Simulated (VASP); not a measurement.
## BAs: 7 runs along one coordinate

System: BAs (F-43m, 2 atoms in the cell).
Method: Kohn-Sham DFT of a periodic cell, PBEsol, VASP PAW PBE potentials, recommended, no spin polarisation (VASP 6.6.1).

The 7 runs differ only in the geometry, by an even scaling of the cell at fixed fractional positions. The structure derives from an entry of the Crystallography Open Database.

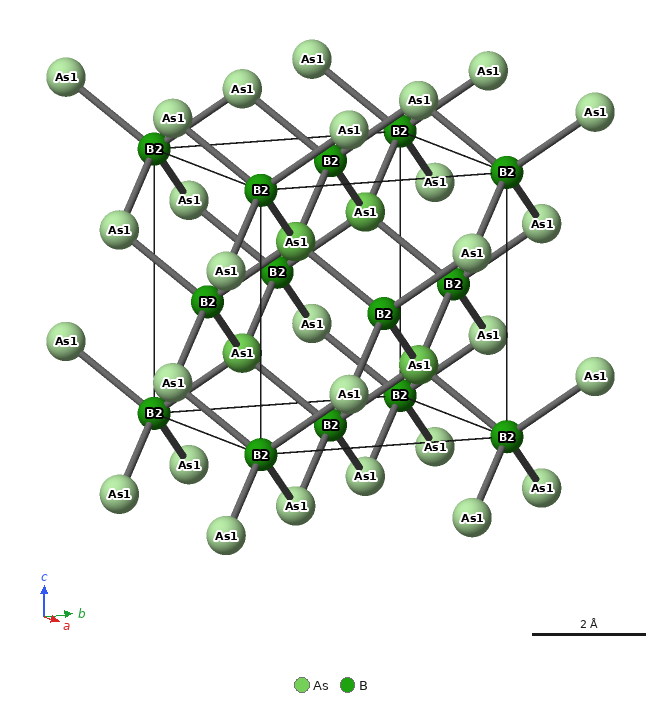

Figure 1. The structure of run 4 (ball-and-stick view of the cell 4 times as large as that of the calculation, set on its symmetry axes, seen slightly off an axis; neighbours outside the cell are drawn fainter; atoms are numbered from 1 in the order of the input).

## INCAR of run 4
```
ALGO = Normal ; EDIFF = 1E-7
ENCUT = 520 ; GGA = PS
ISIF = 2 ; ISMEAR = -1
LASPH = True ; LCHARG = False
LREAL = False ; LWAVE = False
NBANDS = 11 ; NELM = 80
PREC = Accurate ; SIGMA = 0.05
```

## KPOINTS of run 4
```
k-points
0
Gamma
  10 10 10
```

## POSCAR of run 4
```
BAs
1.0
    0.0000000000      2.3885000000      2.3885000000
    2.3885000000      0.0000000000      2.3885000000
    2.3885000000      2.3885000000      0.0000000000
As B
1 1
Direct
    0.7500000000      0.7500000000      0.7500000000
    0.0000000000      0.0000000000      0.0000000000
```

Command:
```bash
cat potpaw_PBE.64/As/POTCAR potpaw_PBE.64/B/POTCAR > POTCAR
mpirun -np 1 vasp_std > vasp.out
```

Lattice vectors (Å) and fractional positions of run 4:
```
   0.000000    2.388500    2.388500
   2.388500    0.000000    2.388500
   2.388500    2.388500    0.000000
As  0.750000  0.750000  0.750000
B   0.000000  0.000000  0.000000
```

Run 3 differs from it as follows:
```diff
-    0.0000000000      2.3885000000      2.3885000000
-    2.3885000000      0.0000000000      2.3885000000
-    2.3885000000      2.3885000000      0.0000000000
+    0.0000000000      2.3724693156      2.3724693156
+    2.3724693156      0.0000000000      2.3724693156
+    2.3724693156      2.3724693156      0.0000000000
```

## Results, with one run withheld

```tsv
run	volume per atom (Å³)	free energy per atom, from the lowest run given (meV)	pressure (GPa)	gap on the mesh (eV)
1	12.809	24.49	9.96	1.01
2	13.081	10.63	6.32	1.03
3	13.354	?	?	?
4	13.626	0.00	0.06	1.08
5	13.899	2.15	−2.62	1.10
6	14.171	8.65	−5.04	1.11
7	14.444	19.07	−7.23	1.13
```

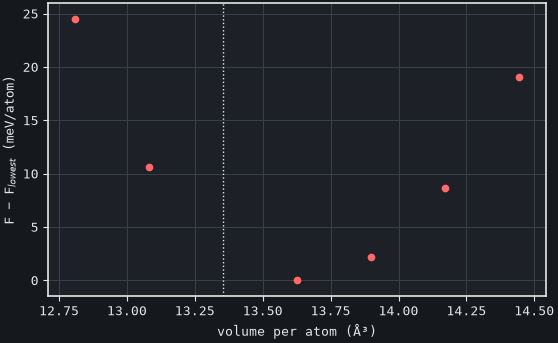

Figure 2. Free energy per atom of the runs given; the dotted line marks run 3.

Fit the runs given and predict run 3.

A cubic polynomial in V^(−2/3) (the Birch–Murnaghan form), fitted to the 6 runs given, misses them by at most 0.01 meV per atom. With x = V^(−2/3) − 0.17507 Å⁻², it reads F = 0.0019185 − 120.88 x + 4.39e+05 x² + 1.8271e+05 x³ (meV per atom). At run 3 it gives 2.64 meV per atom, and the run itself gives 2.65. The slope of the fit gives a pressure −dF/dV of 3.07 GPa there, and the run prints 3.03 GPa. The fit has its minimum at 13.635 Å³ per atom, where V d²F/dV² gives 141 GPa: the bulk modulus at this level, since symmetry fixes the shape and the positions. The gap on the mesh goes, without turning, from 1.01 eV in run 1 to 1.13 eV in run 7; run 3 has 1.06 eV. These are gaps of this functional on this mesh, which can miss the band edges; they aren't the measured gap.

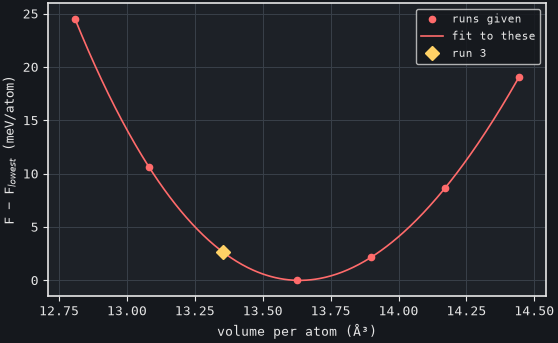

Figure 3. The fit and the withheld run.

## OSZICAR and lines of OUTCAR (run 3)
```
N       E                     dE             d eps       ncg     rms          rms(c)
DAV:   1     0.115286782156E+02    0.11529E+02   -0.38358E+03  1034   0.646E+02
DAV:   2    -0.121401378183E+02   -0.23669E+02   -0.21932E+02  1421   0.106E+02
DAV:   3    -0.128431907156E+02   -0.70305E+00   -0.70036E+00  1287   0.167E+01
DAV:   4    -0.128452266178E+02   -0.20359E-02   -0.20358E-02  1159   0.101E+00
DAV:   5    -0.128452291823E+02   -0.25645E-05   -0.25645E-05  1219   0.392E-02    0.498E+00
DAV:   6    -0.122814559018E+02    0.56377E+00   -0.14076E+00  1115   0.480E+00    0.246E+00
DAV:   7    -0.122078000122E+02    0.73656E-01   -0.19987E-01  1208   0.215E+00    0.944E-01
DAV:   8    -0.121983865800E+02    0.94134E-02   -0.18953E-02  1175   0.756E-01    0.941E-02
DAV:   9    -0.121985187876E+02   -0.13221E-03   -0.68200E-04  1145   0.157E-01    0.535E-02
DAV:  10    -0.121985706274E+02   -0.51840E-04   -0.84572E-05  1114   0.539E-02    0.960E-03
DAV:  11    -0.121985732693E+02   -0.26419E-05   -0.18614E-06  1266   0.984E-03    0.944E-03
DAV:  12    -0.121985731320E+02    0.13730E-06   -0.98317E-07  1136   0.491E-03    0.310E-03
DAV:  13    -0.121985731661E+02   -0.34114E-07   -0.35536E-08   628   0.128E-03
   1 F= -.12198573E+02 E0= -.12198573E+02  d E =-.262544E-06
[... from OUTCAR:]
  free energy    TOTEN  =       -12.19857317 eV
  energy without entropy =      -12.19857290  energy(sigma->0) =      -12.19857303
 E-fermi :   6.7790     XC(G=0): -10.8171     alpha+bet :-12.4149
  free  energy   TOTEN  =       -12.1985731661 eV
  energy  without entropy=      -12.1985729035  energy(sigma->0) =      -12.19857303
```

Wall times with 2 atoms in the input: PBEsol single point, 9.5 s; PBEsol equation of state (4 runs), 9.3 to 9.8 s each. They ran on one MPI rank of Intel Xeon Platinum 8488C (Sapphire Rapids). Each time covers all that its run computed. The hosts were shared with other jobs, which can slow a run.
